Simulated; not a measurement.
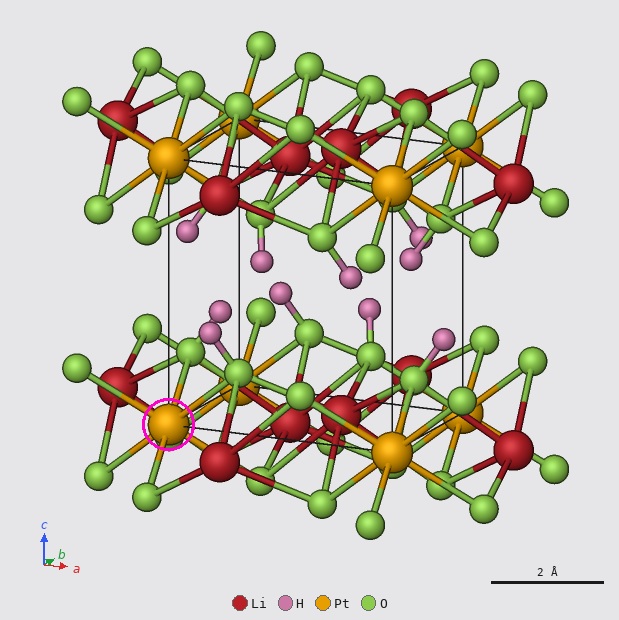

An orthographic ball-and-stick view of the structure, slightly off an axis. The lines enclose the conventional unit cell; boundary atoms appear with their images. Bonded neighbours in the next cells are drawn too.

The composition is Li$_{2}$H$_{6}$PtO$_{6}$.

Q: What are the neighbours of Li?

A: Six O in a distorted octahedral arrangement at about 2.1 to 2.3 Å.

Q: One atom is circled. What is it, and what surrounds it?

A: It is the only platinum atom in the cell, bonded to six O in an octahedral arrangement at about 2.0 Å.

Q: How many neighbours does H have, and of what kind?

A: Each H has one O at about 1.0 Å.

Q: Describe the connectivity.

A: The bonds build Li2H6PtO6 layers parallel to (001).

Provenance: a structure listed in the Materials Project. Earlier steps of the study may have refined or changed the cell and positions. The program was used for an electronic-structure calculation on it.

Run time: the run behind this (15 atoms in its input) took 17 s of wall time on one thread of AMD EPYC 7R43 (Zen 3). Command: `dft run input.yaml --threads 1 --pin off --max-ram 2560MiB --backend cpu --events-out ev --progress --plain --runs-dir out`. The host was shared, and the program was a development build.
